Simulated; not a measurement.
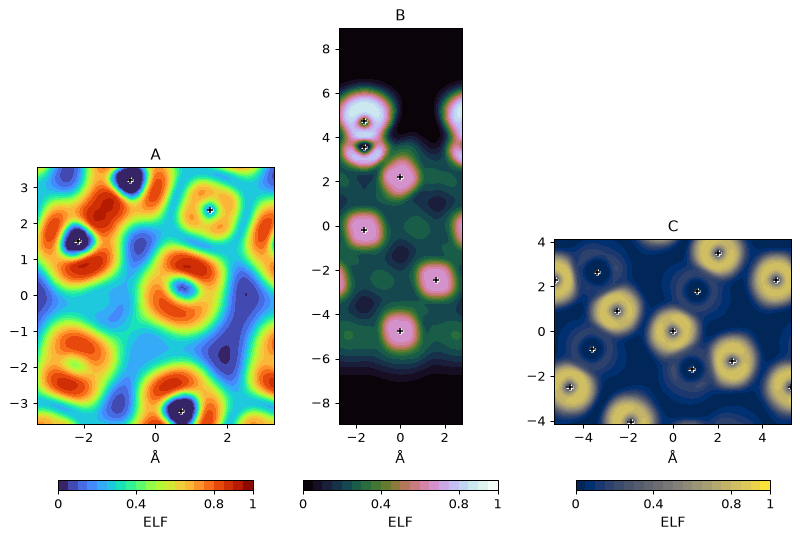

The ELF of 3 systems, each on a plane through atoms (crosses mark nuclei in the plane).

The calculation used an electronic-structure code, DFT PBE, scalar-relativistic, plane waves, PAW.

System 1: P2Ru, the (111) plane of the conventional cell. Space group Pnnm; computed without spin polarisation.

```yaml
crystal:
  lattice:
    - [5.14024, 0.00000, 0.00000]
    - [0.00000, 5.92163, 0.00000]
    - [0.00000, 0.00000, 2.90001]
  atoms:
    - { symbol: P, position: [0.16234, 0.37255, 0.00000] }
    - { symbol: P, position: [0.83766, 0.62745, 0.00000] }
    - { symbol: P, position: [0.66234, 0.12745, 0.50000] }
    - { symbol: P, position: [0.33766, 0.87255, 0.50000] }
    - { symbol: Ru, position: [0.00000, 0.00000, 0.00000] }
    - { symbol: Ru, position: [0.50000, 0.50000, 0.50000] }
```

System 2: Pt12CO (slab), the (010) plane of the calculation cell, a cut from vacuum to vacuum. 

```
Pt C O
1.0
     4.86238    0.00000    0.00000
    -2.43119    4.21094    0.00000
     0.00000    0.00000   27.02644
Pt C O
12 1 1
Direct
  0.00000 0.33333 0.31451
  0.33333 0.00000 0.31451
  0.66667 0.66667 0.31451
  0.33333 0.33333 0.39932
  0.66667 0.00000 0.39932
  0.00000 0.66667 0.39932
  0.66667 0.33333 0.48464
  0.00000 0.00000 0.48464
  0.33333 0.66667 0.48316
  0.00134 0.33467 0.57150
  0.33333 0.99866 0.57150
  0.66533 0.66667 0.57150
  0.33333 0.66667 0.62168
  0.33333 0.66667 0.66549
```

System 3: ZnGa15O24 (cell with a defect), the (111) plane of the calculation cell. Spin-polarised.

```yaml
crystal:
  lattice:
    - [4.82471, -1.54176, 5.71919]
    - [6.22743, 4.62527, 0.01149]
    - [-1.40272, 6.16703, 5.70769]
  atoms:
    - { symbol: Zn, position: [0.71759, 0.46828, 0.07830] }
    - { symbol: Ga, position: [0.96496, 0.21414, 0.83000] }
    - { symbol: Ga, position: [0.46481, 0.71449, 0.33019] }
    - { symbol: Ga, position: [0.21385, 0.96417, 0.58053] }
    - { symbol: Ga, position: [0.03551, 0.78314, 0.17086] }
    - { symbol: Ga, position: [0.28680, 0.53284, 0.92184] }
    - { symbol: Ga, position: [0.78706, 0.03628, 0.41838] }
    - { symbol: Ga, position: [0.53613, 0.28511, 0.67040] }
    - { symbol: Ga, position: [0.90191, 0.41665, 0.41309] }
    - { symbol: Ga, position: [0.15244, 0.16608, 0.16277] }
    - { symbol: Ga, position: [0.65298, 0.66801, 0.66401] }
    - { symbol: Ga, position: [0.40476, 0.91532, 0.91185] }
    - { symbol: Ga, position: [0.84852, 0.83262, 0.83703] }
    - { symbol: Ga, position: [0.09929, 0.58400, 0.58700] }
    - { symbol: Ga, position: [0.59987, 0.08219, 0.08650] }
    - { symbol: Ga, position: [0.34870, 0.33236, 0.33870] }
    - { symbol: O, position: [0.42630, 0.90165, 0.68002] }
    - { symbol: O, position: [0.67638, 0.64919, 0.43335] }
    - { symbol: O, position: [0.17799, 0.14748, 0.93193] }
    - { symbol: O, position: [0.93586, 0.39717, 0.18555] }
    - { symbol: O, position: [0.32279, 0.34933, 0.57058] }
    - { symbol: O, position: [0.57434, 0.10015, 0.31766] }
    - { symbol: O, position: [0.07524, 0.60021, 0.81810] }
    - { symbol: O, position: [0.82398, 0.84690, 0.06878] }
    - { symbol: O, position: [0.66025, 0.69403, 0.89347] }
    - { symbol: O, position: [0.91355, 0.43455, 0.65233] }
    - { symbol: O, position: [0.41357, 0.93456, 0.15224] }
    - { symbol: O, position: [0.16547, 0.18329, 0.40396] }
    - { symbol: O, position: [0.08708, 0.56549, 0.34991] }
    - { symbol: O, position: [0.33925, 0.31360, 0.09854] }
    - { symbol: O, position: [0.84093, 0.81594, 0.59450] }
    - { symbol: O, position: [0.58721, 0.06710, 0.84759] }
    - { symbol: O, position: [0.75022, 0.24300, 0.50542] }
    - { symbol: O, position: [0.00142, 0.99198, 0.25421] }
    - { symbol: O, position: [0.50317, 0.49071, 0.75821] }
    - { symbol: O, position: [0.25346, 0.73917, 0.00874] }
    - { symbol: O, position: [0.99925, 0.00675, 0.74394] }
    - { symbol: O, position: [0.24950, 0.75796, 0.49433] }
    - { symbol: O, position: [0.74767, 0.25324, 0.98967] }
    - { symbol: O, position: [0.48983, 0.51026, 0.24695] }
```

Q: Match each panel to its system.

A: Panel A is system 1, P2Ru: the plane holds P and Ru. P–P (2.25 Å): the ELF peaks at about 0.90 between the atoms (a shared electron pair). Panel B is system 2, Pt12CO: the plane holds Pt, C and O. C–O (1.18 Å): the ELF peaks at about 0.85 between the atoms. Panel C is system 3, ZnGa15O24: the plane holds Zn, Ga and O. Ga–O (1.86 Å): the ELF peaks at about 0.80 in the valence shell of O, 0.6 Å from its nucleus, and is about 0.40 at the midpoint.

Wall-clock times: PBE cell relaxation (6 atoms), 55 s on 4 threads; PBE relaxation (2 runs, 14 to 40 atoms), 2.9 to 5 min each on 4 to 8 threads. They ran on AMD EPYC (Zen 3) or Intel Xeon at 2.5 GHz (Skylake/Cascade Lake). Launch command of the longest: `dft run input.yaml --threads 8 --pin off --max-ram 22528MiB --backend cpu --events-out ev --progress --plain --runs-dir out`. The times give a sense of scale, and aren't a controlled comparison. The hosts were shared with other jobs. The program was a development build.
